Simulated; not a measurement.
**S: energies, forces and stress near the listed structure**

How do energy, forces, pressure and gap of S change under moves of single atoms, random distortions, further strains and shifts, swapped elements, distortions that keep the symmetry, other functionals? Each case is one self-consistent run.

Method: DFT PBE, scalar-relativistic, plane waves, PAW.

### Step 1. The structure to begin with

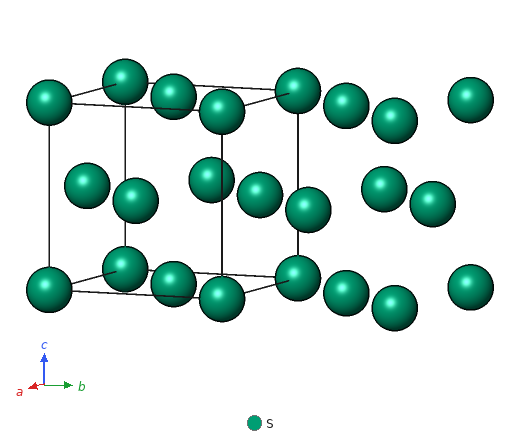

Start, viewed slightly off an axis; sulfur teal. 1×2×1 cells are drawn. Atoms on the faces are drawn again on the opposite ones. The cell drawn here is the conventional one.

Coordinates:

```xyz
1
Lattice="0.0000 1.9944 1.9944 1.9944 0.0000 1.9944 1.9944 1.9944 0.0000" Properties=species:S:1:pos:R:3 pbc="T T T"
S     0.0000    0.0000    0.0000
```

The structure comes from the Materials Project (structure only).

### Step 2. A distortion of lower symmetry

What differs from the listed cell: strain xx, yy, zz, yz, xz, xy = +5.0, +5.0, +5.0, -6.0, -6.0, -6.0 %.

File input.yaml:

```yaml
crystal:
  lattice:
    - [-0.2393220413, 1.973788592, 1.973788592]
    - [1.973788592, -0.2393220413, 1.973788592]
    - [1.973788592, 1.973788592, -0.2393220413]
  atoms:
    - { symbol: S, position: [0.0, 0.0, 0.0] }
basis:
  ecutwfc: 420
kpoints:
  mp_grid: { grid: [15, 15, 15] }
hamiltonian:
  xc: pbe
scf:
  occupations: { method: gaussian, width: 0.1 }
output:
  forces: true
  stress: true
  eigenvalues: true
```

The log of the run, cut to the lines that bear on the results:

```text
Warning: RAYON_NUM_THREADS=1 ignored (pool sized by the plan → 1); use --threads N
[...]
Pseudopotentials: kind: paw
Pseudopotential: S, paw, valence charge 6, recommended cutoff 420 eV (normal), S.paw
Functional definition: PBE
[...]
Crystal: 1 atoms, lattice volume = 18.163 Å³
Basis set: ecut = 420 eV, 355 PW (Γ), exchange–correlation on 40×40×40 points (8 copies of the dense FFT grid, shifted against one another)
Bands: 7, of which v1, the nominal top of the filled ones, is band 3 counted from 1 (2 counted from 0)
Symmetry: 12 space group operations
Space group: R-3m (ITA 166), of the structure as read, at distance tolerance 2.6e-5 Å
k-points: 344 of 3375
[...]
SCF iter   1: F=—  HF=-900.894152 eV  |F-HF|=—  |Δ(HF+E_count)|=         —  Δρ=1.97e-3  dr2=2.13e-4  ethr=1.77e-3  ⟨swp⟩=7.3  Hψ=21920  notcnv=0
[...]
SCF iter   6: F=-900.894670 eV  HF=-900.894670 eV  |F-HF|=5.16e-11  |Δ(HF+E_count)|=   1.02e-8  Δρ=7.41e-7  dr2=1.10e-10  ethr=4.05e-10  ⟨swp⟩=1.9  Hψ=7969  notcnv=0
[...]
SCF converged after 6 iterations
Free energy (F): -900.894670 eV
[...]
E sigma→0 (E₀):  -900.892742 eV
Entropy (-TS):   -0.003856 eV (-3.856 meV/atom)
Fermi energy:    6.994686 eV
[...]
--- Forces (eV/Å), atoms counted from 1 ---
  atom   1  S      0.00000000    -0.00000000     0.00000000
[...]
--- Stress (GPa, compression-positive) ---
       -7.761526      -8.724530      -8.724530
       -8.724530      -7.761526      -8.724530
       -8.724530      -8.724530      -7.761526
  P = ⅓ Tr σ = -7.7615 GPa (-77.615 kbar)
--- Band table (eV; the first three rows and the last of 344) ---
  k-point 0: bands = ["-8.5888", "8.9010", "8.9010", "10.3408", "17.2629", "17.2629", "18.3273"]
[...]
```

Wall time 2.3 s (1 thread of an x86-64 CPU, shared host); peak memory 0.38 GiB.

### Step 3. Functional and cell changed: r2SCAN

The change: strain xx, yy, zz, yz, xz, xy = -0.5, -0.5, -0.5, +0.0, +0.0, +0.0 %.

File input.yaml:

```yaml
crystal:
  lattice:
    - [0.0, 1.9851962759, 1.9851962759]
    - [1.9851962759, 0.0, 1.9851962759]
    - [1.9851962759, 1.9851962759, 0.0]
  atoms:
    - { symbol: S, position: [0.0, 0.0, 0.0] }
basis:
  ecutwfc: 500
kpoints:
  mp_grid: { grid: [18, 18, 18] }
hamiltonian:
  xc: r2scan
scf:
  occupations: { method: gaussian, width: 0.1 }
output:
  forces: true
  stress: true
  eigenvalues: true
```

The log of the run, cut to the lines that bear on the results:

```text
Warning: RAYON_NUM_THREADS=1 ignored (pool sized by the plan → 1); use --threads N
[...]
Pseudopotentials: kind: paw
Pseudopotential: S, paw, valence charge 6, recommended cutoff 500 eV (meta_gga), S.paw
Functional definition: r2SCAN
[...]
Crystal: 1 atoms, lattice volume = 15.647 Å³
Basis set: ecut = 500 eV, 411 PW (Γ), exchange–correlation on 96×96×96 points (64 copies of the dense FFT grid, shifted against one another)
Bands: 7, of which v1, the nominal top of the filled ones, is band 3 counted from 1 (2 counted from 0)
Symmetry: 48 space group operations
Space group: Fm-3m (ITA 225), of the structure as read, at distance tolerance 2.5e-5 Å
k-points: 195 of 5832
[...]
SCF iter   1: F=—  HF=-904.358695 eV  |F-HF|=—  |Δ(HF+E_count)|=         —  Δρ=5.62e-3  dr2=3.62e-3  dr2_τ=3.99e-3  ethr=1.77e-3  ⟨swp⟩=7.3  Hψ=12573  notcnv=0
[...]
SCF iter   6: F=-904.367656 eV  HF=-904.367656 eV  |F-HF|=3.12e-11  |Δ(HF+E_count)|=   1.60e-8  Δρ=6.03e-7  dr2=2.67e-11  dr2_τ=3.91e-12  ethr=1.03e-10  ⟨swp⟩=2.3  Hψ=4671  notcnv=0
[...]
SCF converged after 6 iterations
Free energy (F): -904.367656 eV
[...]
E sigma→0 (E₀):  -904.365387 eV
Entropy (-TS):   -0.004539 eV (-4.539 meV/atom)
Fermi energy:    9.112984 eV
[...]
--- Forces (eV/Å), atoms counted from 1 ---
  atom   1  S     -0.00000000     0.00000000     0.00000000
[...]
--- Stress (GPa, compression-positive) ---
        2.007013      -0.000000       0.000000
        0.000000       2.007013      -0.000000
        0.000000      -0.000000       2.007013
  P = ⅓ Tr σ = 2.0070 GPa (20.070 kbar)
--- Band table (eV; the first three rows and the last of 195) ---
  k-point 0: bands = ["-8.5516", "12.5348", "12.5348", "12.5348", "21.4718", "21.4718", "21.4718"]
[...]
```

It took 2.7 s on 1 thread of an x86-64 CPU, shared host; peak memory 0.41 GiB.

### Step 4. A random distortion, cell strained

What differs from the listed cell: strain xx, yy, zz, yz, xz, xy = +3.3, +0.3, +3.2, +0.2, +1.9, +0.7 %.

File input.yaml:

```yaml
crystal:
  lattice:
    - [0.0514542389, 2.0031254855, 2.0620784817]
    - [2.0977773528, 0.0174904525, 2.096042268]
    - [2.0750417589, 2.014353678, 0.0402260464]
  atoms:
    - { symbol: S, position: [0.0, 0.0, 0.0] }
basis:
  ecutwfc: 420
kpoints:
  mp_grid: { grid: [16, 16, 16] }
hamiltonian:
  xc: pbe
scf:
  occupations: { method: gaussian, width: 0.1 }
output:
  forces: true
  stress: true
  eigenvalues: true
```

The log of the run, cut to the lines that bear on the results:

```text
Warning: RAYON_NUM_THREADS=1 ignored (pool sized by the plan → 1); use --threads N
[...]
Pseudopotentials: kind: paw
Pseudopotential: S, paw, valence charge 6, recommended cutoff 420 eV (normal), S.paw
Functional definition: PBE
[...]
Crystal: 1 atoms, lattice volume = 16.965 Å³
Basis set: ecut = 420 eV, 333 PW (Γ), exchange–correlation on 40×40×40 points (8 copies of the dense FFT grid, shifted against one another)
Bands: 7, of which v1, the nominal top of the filled ones, is band 3 counted from 1 (2 counted from 0)
Symmetry: 2 space group operations
Space group: P-1 (ITA 2), of the structure as read, at distance tolerance 2.6e-5 Å
k-points: 2052 of 4096
[...]
SCF iter   1: F=—  HF=-900.774891 eV  |F-HF|=—  |Δ(HF+E_count)|=         —  Δρ=1.49e-3  dr2=1.73e-4  ethr=1.77e-3  ⟨swp⟩=7.6  Hψ=131577  notcnv=0
[...]
SCF iter   6: F=-900.775355 eV  HF=-900.775355 eV  |F-HF|=6.99e-10  |Δ(HF+E_count)|=   1.64e-8  Δρ=2.58e-6  dr2=1.18e-9  ethr=6.47e-10  ⟨swp⟩=2.5  Hψ=51599  notcnv=0
[...]
SCF converged after 6 iterations
Free energy (F): -900.775355 eV
[...]
E sigma→0 (E₀):  -900.773431 eV
Entropy (-TS):   -0.003849 eV (-3.849 meV/atom)
Fermi energy:    7.938350 eV
[...]
--- Forces (eV/Å), atoms counted from 1 ---
  atom   1  S      0.00000000     0.00000000     0.00000000
[...]
--- Stress (GPa, compression-positive) ---
       -4.314053       0.738467       1.217075
        0.738467      -5.422872       0.068988
        1.217075       0.068988      -4.168935
  P = ⅓ Tr σ = -4.6353 GPa (-46.353 kbar)
--- Band table (eV; the first three rows and the last of 2052) ---
  k-point 0: bands = ["-8.1189", "10.5113", "10.7883", "11.0092", "19.1603", "19.8842", "20.0910"]
[...]
```

Run time: 14 s. Hardware: 1 thread of an x86-64 CPU, shared host; peak memory 0.63 GiB.

### Step 5. A change within the space group

What differs from the listed cell: strain xx, yy, zz, yz, xz, xy = +4.8, +4.8, +4.8, +0.0, +0.0, +0.0 %.

File input.yaml:

```yaml
crystal:
  lattice:
    - [0.0, 2.0904780306, 2.0904780306]
    - [2.0904780306, 0.0, 2.0904780306]
    - [2.0904780306, 2.0904780306, 0.0]
  atoms:
    - { symbol: S, position: [0.0, 0.0, 0.0] }
basis:
  ecutwfc: 420
kpoints:
  mp_grid: { grid: [18, 18, 18] }
hamiltonian:
  xc: pbe
scf:
  occupations: { method: gaussian, width: 0.1 }
output:
  forces: true
  stress: true
  eigenvalues: true
```

The log of the run, cut to the lines that bear on the results:

```text
Warning: RAYON_NUM_THREADS=1 ignored (pool sized by the plan → 1); use --threads N
[...]
Pseudopotentials: kind: paw
Pseudopotential: S, paw, valence charge 6, recommended cutoff 420 eV (normal), S.paw
Functional definition: PBE
[...]
Crystal: 1 atoms, lattice volume = 18.271 Å³
Basis set: ecut = 420 eV, 339 PW (Γ), exchange–correlation on 40×40×40 points (8 copies of the dense FFT grid, shifted against one another)
Bands: 7, of which v1, the nominal top of the filled ones, is band 3 counted from 1 (2 counted from 0)
Symmetry: 48 space group operations
Space group: Fm-3m (ITA 225), of the structure as read, at distance tolerance 2.6e-5 Å
k-points: 195 of 5832
[...]
SCF iter   1: F=—  HF=-900.711745 eV  |F-HF|=—  |Δ(HF+E_count)|=         —  Δρ=1.09e-3  dr2=3.85e-5  ethr=1.77e-3  ⟨swp⟩=7.7  Hψ=12467  notcnv=0
[...]
SCF iter   6: F=-900.712209 eV  HF=-900.712209 eV  |F-HF|=4.70e-10  |Δ(HF+E_count)|=  6.92e-10  Δρ=1.92e-6  dr2=7.49e-10  ethr=6.75e-11  ⟨swp⟩=1.7  Hψ=4520  notcnv=0
[...]
SCF converged after 6 iterations
Free energy (F): -900.712209 eV
[...]
E sigma→0 (E₀):  -900.709368 eV
Entropy (-TS):   -0.005681 eV (-5.681 meV/atom)
Fermi energy:    6.848579 eV
[...]
--- Forces (eV/Å), atoms counted from 1 ---
  atom   1  S     -0.00000000    -0.00000000    -0.00000000
[...]
--- Stress (GPa, compression-positive) ---
       -8.110958      -0.000000       0.000000
       -0.000000      -8.110958       0.000000
        0.000000       0.000000      -8.110958
  P = ⅓ Tr σ = -8.1110 GPa (-81.110 kbar)
--- Band table (eV; the first three rows and the last of 195) ---
  k-point 0: bands = ["-8.5412", "9.3437", "9.3437", "9.3437", "18.6365", "18.6365", "18.6365"]
[...]
```

Run time: 1.4 s. Hardware: 1 thread of an x86-64 CPU, shared host; peak memory 0.34 GiB.

### Step 6. Functional and cell changed: r2SCAN

What differs from the listed cell: strain xx, yy, zz, yz, xz, xy = +3.4, +3.4, +3.4, +0.0, +0.0, +0.0 %.

File input.yaml:

```yaml
crystal:
  lattice:
    - [0.0, 2.0616397246, 2.0616397246]
    - [2.0616397246, 0.0, 2.0616397246]
    - [2.0616397246, 2.0616397246, 0.0]
  atoms:
    - { symbol: S, position: [0.0, 0.0, 0.0] }
basis:
  ecutwfc: 500
kpoints:
  mp_grid: { grid: [18, 18, 18] }
hamiltonian:
  xc: r2scan
scf:
  occupations: { method: gaussian, width: 0.1 }
output:
  forces: true
  stress: true
  eigenvalues: true
```

The log of the run, cut to the lines that bear on the results:

```text
Warning: RAYON_NUM_THREADS=1 ignored (pool sized by the plan → 1); use --threads N
[...]
Pseudopotentials: kind: paw
Pseudopotential: S, paw, valence charge 6, recommended cutoff 500 eV (meta_gga), S.paw
Functional definition: r2SCAN
[...]
Crystal: 1 atoms, lattice volume = 17.525 Å³
Basis set: ecut = 500 eV, 459 PW (Γ), exchange–correlation on 96×96×96 points (64 copies of the dense FFT grid, shifted against one another)
Bands: 7, of which v1, the nominal top of the filled ones, is band 3 counted from 1 (2 counted from 0)
Symmetry: 48 space group operations
Space group: Fm-3m (ITA 225), of the structure as read, at distance tolerance 2.6e-5 Å
k-points: 195 of 5832
[...]
SCF iter   1: F=—  HF=-904.335159 eV  |F-HF|=—  |Δ(HF+E_count)|=         —  Δρ=4.98e-3  dr2=2.80e-3  dr2_τ=3.92e-3  ethr=1.77e-3  ⟨swp⟩=7.4  Hψ=12529  notcnv=0
[...]
SCF iter   6: F=-904.340047 eV  HF=-904.340047 eV  |F-HF|=1.26e-11  |Δ(HF+E_count)|=   4.92e-9  Δρ=1.14e-6  dr2=2.35e-10  dr2_τ=2.48e-11  ethr=1.92e-11  ⟨swp⟩=1.9  Hψ=4588  notcnv=0
[...]
SCF converged after 6 iterations
Free energy (F): -904.340047 eV
[...]
E sigma→0 (E₀):  -904.337327 eV
Entropy (-TS):   -0.005440 eV (-5.440 meV/atom)
Fermi energy:    7.325728 eV
[...]
--- Forces (eV/Å), atoms counted from 1 ---
  atom   1  S     -0.00000000     0.00000000     0.00000000
[...]
--- Stress (GPa, compression-positive) ---
       -5.924210      -0.000000      -0.000000
       -0.000000      -5.924210      -0.000000
       -0.000000      -0.000000      -5.924210
  P = ⅓ Tr σ = -5.9242 GPa (-59.242 kbar)
--- Band table (eV; the first three rows and the last of 195) ---
  k-point 0: bands = ["-9.1799", "10.1501", "10.1501", "10.1501", "19.6967", "19.6967", "19.6967"]
[...]
```

Wall time 2.8 s (1 thread of an x86-64 CPU, shared host); peak memory 0.4 GiB.

(Continued in part 2 of 2.)
